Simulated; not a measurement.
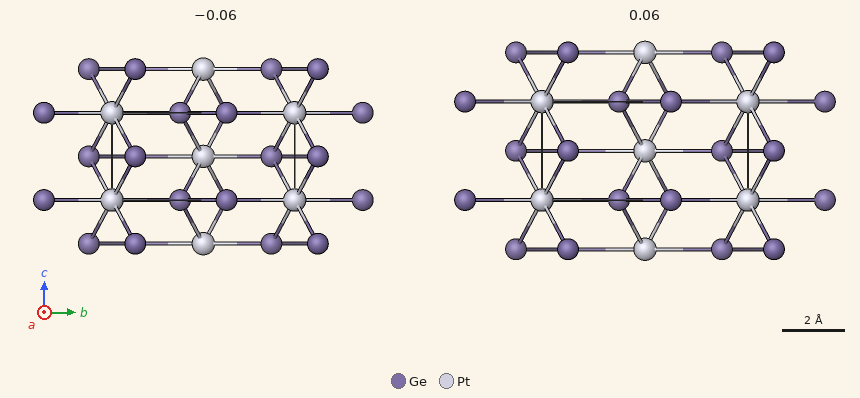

A crystal of Ge₂Pt (set up in Pnnm), under equal strain along all axes (cell held, atoms relaxed), with energies (extrapolated to zero smearing) counted from the relaxed crystal, which is the row at zero. The picture shows the first and the last member. The picture is a ball-and-stick view of the cell of the calculation, seen along the a axis.

Computed with an electronic-structure code: DFT PBE, scalar-relativistic, plane waves, PAW. Set-up: plane-wave cutoff 420 eV; k-point mesh 6 × 6 × 12; occupations gaussian; smearing width 0.1 eV; no spin polarisation; atoms relaxed in a fixed cell; force threshold 0.008 eV/Å.

```json
{"strain": "−0.06", "energy (meV/atom)": "285.87", "a (Å)": "5.475", "b (Å)": "5.897", "c (Å)": "2.818"}
{"strain": "−0.04", "energy (meV/atom)": "116.51", "a (Å)": "5.592", "b (Å)": "6.022", "c (Å)": "2.878"}
{"strain": "−0.02", "energy (meV/atom)": "?", "a (Å)": "?", "b (Å)": "?", "c (Å)": "?"}
{"strain": "0.0", "energy (meV/atom)": "0.00", "a (Å)": "5.825", "b (Å)": "6.273", "c (Å)": "2.998"}
{"strain": "0.02", "energy (meV/atom)": "22.32", "a (Å)": "5.941", "b (Å)": "6.398", "c (Å)": "3.058"}
{"strain": "0.04", "energy (meV/atom)": "81.94", "a (Å)": "6.058", "b (Å)": "6.524", "c (Å)": "3.118"}
{"strain": "0.06", "energy (meV/atom)": "168.32", "a (Å)": "6.174", "b (Å)": "6.649", "c (Å)": "3.178"}
```

Fill in the missing row.

A parabola through three neighbouring rows (−0.06, −0.04, 0.0) gives, with Lagrange weights, (−0.3333)(285.87) + (1.0000)(116.51) + (0.3333)(0.00) = 21.23 meV/atom. The calculation gives 26.65 meV/atom (a = 5.708 Å, b = 6.148 Å, c = 2.938 Å). The estimate is 5.42 meV/atom too low. From the first member to the last: Ge–Ge 2.334 → 2.804 Å, Ge–Pt 2.373 → 2.727 Å, Ge–Pt 2.439 → 2.662 Å.

The whole series:

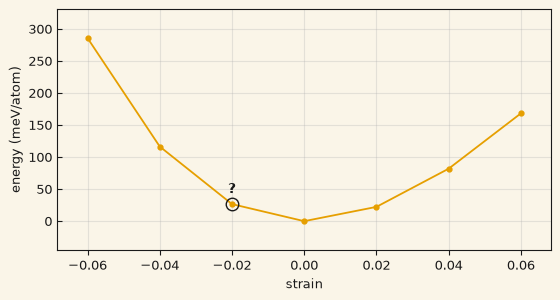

Wall time of the runs with 6 atoms in the input, where recorded: PBE single point, 8.3 s; PBE relaxation (6 runs), 26 to 40 s each. They ran on one thread of AMD EPYC 9R45 (Zen 5). Launch command: `dft run input.yaml --threads 1 --pin off --max-ram 2560MiB --backend cpu --events-out ev --progress --plain --runs-dir out`. Each time covers all that its run computed. The hosts were shared with other jobs. The program was a development build.
